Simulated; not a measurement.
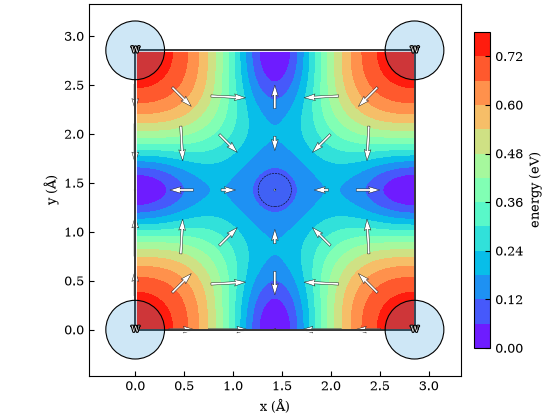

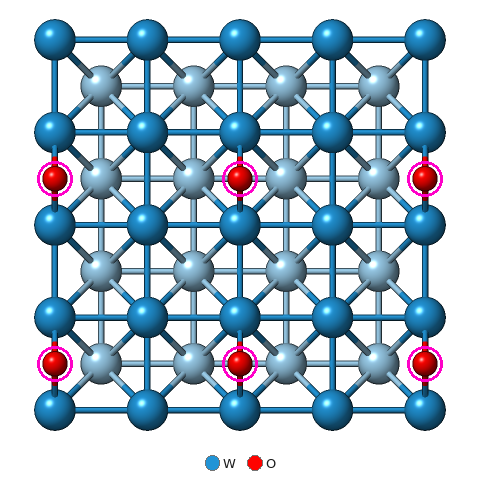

Energy landscape of O on a W(100) slab cut from the Fm-3m phase, its upper half relaxed before the scan (12 atoms of substrate and one adsorbate in a 2 × 2 cell). 
- O is moved over the surface cell; relaxed at each place: the height of the adsorbate's atoms; substrate rigid; the origin of the map has the adsorbate above W9.
- Places are given modulo a cell vector. The map is drawn in real space over the plane of the surface.
- The scan uses a 6 × 6 grid; 10 points were computed and 26 follow by symmetry.
- Places are given in fractions of the 1 × 1 surface cell.
- All energies are given in eV relative to the lowest grid point.
- The runs have no spin polarisation; a magnetic state may lie lower.
- Computed with an electronic-structure code, DFT PBE, scalar-relativistic, plane waves, PAW. Settings: cutoff 420 eV, k-mesh 5×5×1, gaussian smearing 0.1 eV, no spin polarisation.

The picture shows filled contours, arrows along the force (downhill), their lengths compressed, labelled circles for the atoms of the top layer and small ones for the second layer, the outline of one cell of the plane. Between grid points the surface is interpolated. The second picture is the structure at the lowest point; rings mark the moved atoms.

Where are the wells?

The lowest grid point is at a bridge site between two W atoms, (0/6, 3/6) of the cell vectors; the map holds 2 wells of about this depth. There is a further well near a fourfold hollow over a second-layer W atom, (3/6, 3/6) of the cell vectors (0.08 eV above the lowest at that grid point). The highest grid point, the top site over a surface W atom, (0/6, 0/6) of the cell vectors, lies 0.78 eV above the lowest. On the interpolated surface the easiest way out of the lowest well to the well at a fourfold hollow over a second-layer W atom, (3/6, 3/6) of the cell vectors passes a barrier of about 0.18 eV. At the lowest point the adsorbate has 2 W at 1.97 Å as nearest neighbours, at the highest 1 W at 1.76 Å. Its relaxed height above the top atom is 1.35 Å at the lowest and 1.76 Å at the highest point.

The values on the grid:

```
second ↓, first →   0/6   1/6   2/6   3/6   4/6   5/6
              5/6  0.69  0.62  0.36  0.11  0.36  0.62
              4/6  0.36  0.36  0.28  0.18  0.28  0.36
              3/6  0.00  0.11  0.18  0.08  0.18  0.11
              2/6  0.36  0.36  0.28  0.18  0.28  0.36
              1/6  0.69  0.62  0.36  0.11  0.36  0.62
              0/6  0.78  0.69  0.36  0.00  0.36  0.69
```

Each point was launched as `dft run input.yaml --threads 4 --pin off --max-ram 12288MiB --backend cpu --events-out ev --progress --plain --runs-dir out`. The whole map (10 points run) took 11 min on 4 threads of Arm Neoverse V1 (shared host).

PAW datasets: the set soft_1.
